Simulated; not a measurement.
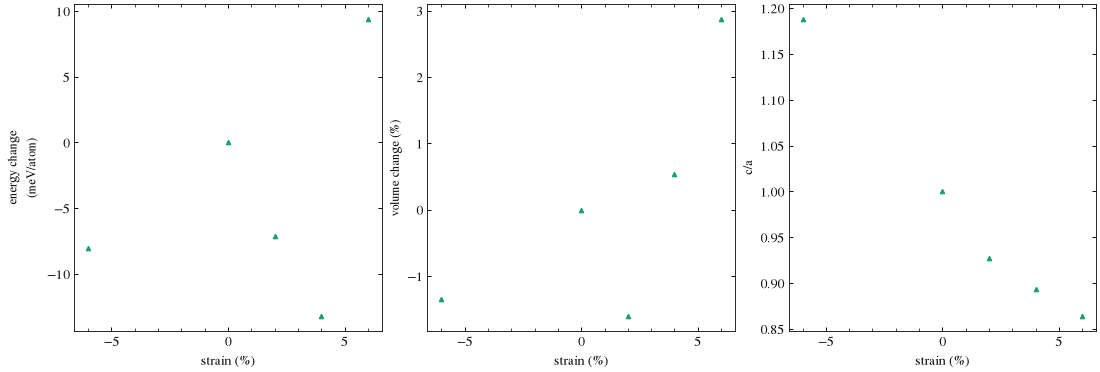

The picture above shows the energy change, volume change and c/a against strain for ZrIr, space group Pm-3m (No. 221).

Cell as given: a = 3.305 Å, b = 3.305 Å, c = 3.305 Å, α = 90.00°, β = 90.00°, γ = 90.00°; 2 atoms.

How it was computed, with an electronic-structure code: energy, stress and cell of a relaxed crystal along a series of strains, atoms and what the cell freedom names relaxed within the symmetry; plane waves with PAW datasets, Γ-centred k mesh; energies extrapolated to zero smearing. Level: PBE, no spin polarisation.

- wave cutoff: 420 eV
- k mesh: 12×12×12
- occupations: Gaussian
- smearing width: 0.1 eV
- strain kind: biaxial in the ab plane
- cell freedom: length and tilt of c free

The points at strain −4 % and −2 % are left out of the plot. What values does the calculation give there?

```json
{"strain (%)": "-4", "energy change (meV/atom)": "-4.72", "volume change (%)": "-0.19", "c/a": "1.1282"}
{"strain (%)": "-2", "energy change (meV/atom)": "-4.96", "volume change (%)": "0.02", "c/a": "1.0627"}
```

Keep in mind: given cell is unstable to this strain.

Wall times with 2 atoms in the input: PBE single point, 2.1 s; PBE cell relaxation (6 runs), 22 to 36 s each. They ran on one thread (processor not recorded). This isn't a like-for-like benchmark. The program was a development build.
